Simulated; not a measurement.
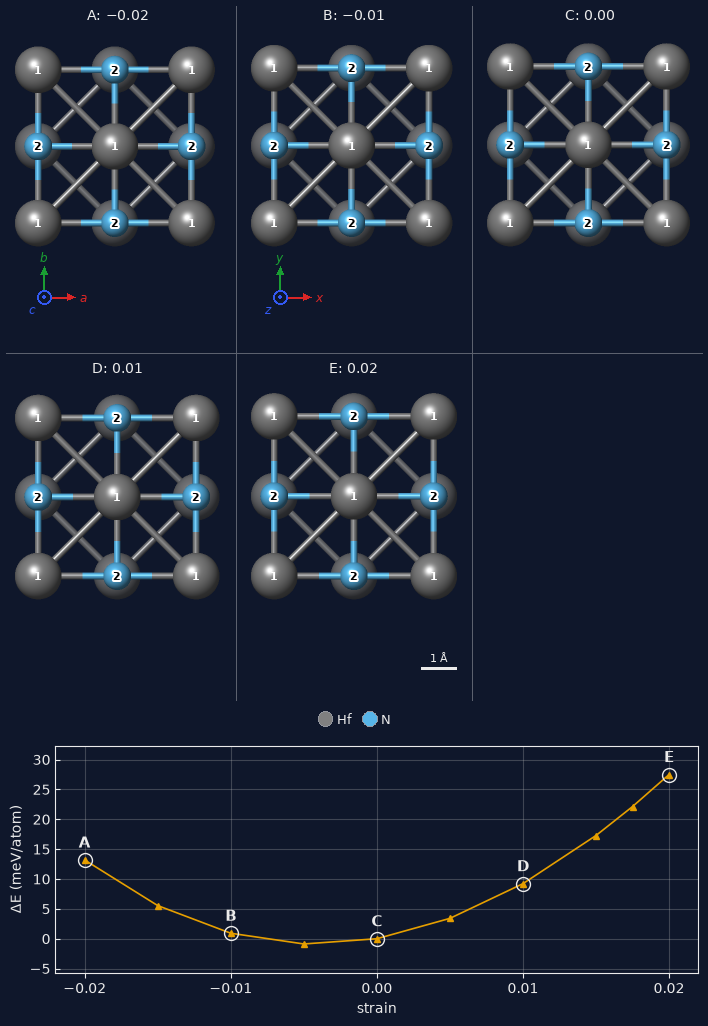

A scan of a crystal of HfN (Fm-3m): the cell is strained equally along x and y, with the atoms kept at their fractional coordinates. x, y and z are the Cartesian axes of the input. The lettered frames are marked on the plot. The picture is a ball-and-stick view of the conventional cell (4 times the calculation's cell), seen along the c axis. Lengths and directions refer to the drawn axes.

The calculation used DFT PBEsol, scalar-relativistic, plane waves, PAW. (plane-wave cutoff 420 eV; k-point mesh 18 × 18 × 18; occupations gaussian; smearing width 0.15 eV; no spin polarisation). Energies (free energies at the smearing named) are counted from the cell as listed in its source, which wasn't relaxed.

### Read off the main features of the energy profile.

Of the computed points the lowest is at the strain −0.005, −0.9 meV/atom. At the ends of the scan the energy is 13.2 meV/atom (−0.02) and 27.5 meV/atom (0.02). The unrelaxed reference is under a pressure of −3.0 GPa, which tilts the curve. The distortion takes the space group from Fm-3m to I4/mmm. At the strain −0.02 the cell of the drawing goes a 4.518 → 4.428 Å, b 4.518 → 4.428 Å.

The computed points:

```tsv
strain	ΔE (meV/atom)
−0.0200	13.2
−0.0150	5.5
−0.0100	0.9
−0.0050	−0.9
0.0000	0.0
0.0050	3.4
0.0100	9.2
0.0150	17.3
0.0175	22.1
0.0200	27.5
```

Timing: 10 of the runs behind this (PBEsol single point; inputs of 2 atoms) needed 2.9 to 22 s of wall time each (median 17 s), on one thread of Intel Xeon 6975P-C (Granite Rapids) or Intel Xeon Platinum 8259CL (Skylake/Cascade Lake). Launch command: `dft run input.yaml --threads 1 --pin off --max-ram 2560MiB --backend cpu --events-out ev --progress --plain --runs-dir out`. The hosts were shared with other jobs. The program was a development build.
